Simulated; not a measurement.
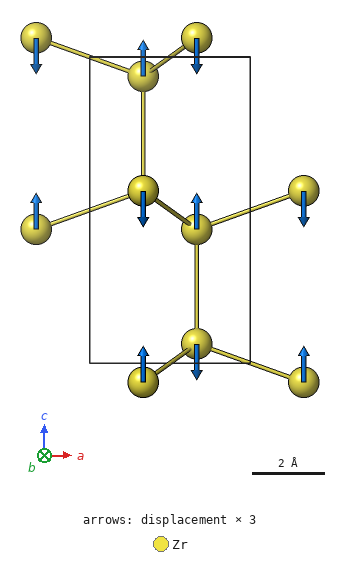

A relaxation of a crystal of Zr (a generated structure, set up in P6_3/mmc). The starting structure is drawn; blue arrows show the displacements (the part carried along by the change of the cell is left out), 3 times their true length.

A ball-and-stick model of the cell of the calculation, seen along the b axis.

Case: Ge → Zr on all its sites, cell and atoms relaxed.

Level of theory: DFT PBEsol, scalar-relativistic, plane waves, PAW. Set-up: plane-wave cutoff 420 eV; k-point mesh 12 × 12 × 6; occupations gaussian; smearing width 0.1 eV; no spin polarisation; cell and atoms relaxed; force threshold 0.01 eV/Å; at most 60 steps.

**What happened in the run?**

After 11 accepted moves (12 points after the start) the energy has fallen by 1516 meV per atom. Largest force component: 0.14 eV/Å at the start, 0.0002 eV/Å at the end. Pressure: −7.44 GPa at the start and 0.00 GPa at the end. At 1 point the geometry stayed and the basis and grid were re-selected for the new cell (energy shift of 0.3 meV per atom at most each time). The largest moves relative to the cell, 0.34 Å, are those of Zr atoms. Cell: a = b 5.170 → 5.044 Å (−2.4 %), c 8.532 → 5.445 Å (−36.2 %). Volume −39.2 %. Among the contacts that change: Zr–Zr 5.339 → 2.722 Å, Zr–Zr 3.192 → 2.722 Å, Zr–Zr 3.172 → 2.912 Å. New near contacts form: Zr–Zr (5.34 → 2.72 Å). Bond angles that change, for instance: Zr–Zr–Zr 109.8° → 90.0°, Zr–Zr–Zr 109.2° → 120.0°. The space group (tolerance 0.01 Å) goes from P6_3/mmc (No. 194) to P6/mmm (No. 191).

Cost: the PBEsol cell relaxation behind this (4 atoms in its input) needed 2.6 min (wall time) on one thread of Intel Xeon 6975P-C (Granite Rapids), with a peak memory of 0.7 GiB. Command: `dft run input.yaml --threads 1 --pin off --max-ram 2560MiB --backend cpu --events-out ev --progress --plain --runs-dir out`. The host was shared with other jobs. The program was a development build.
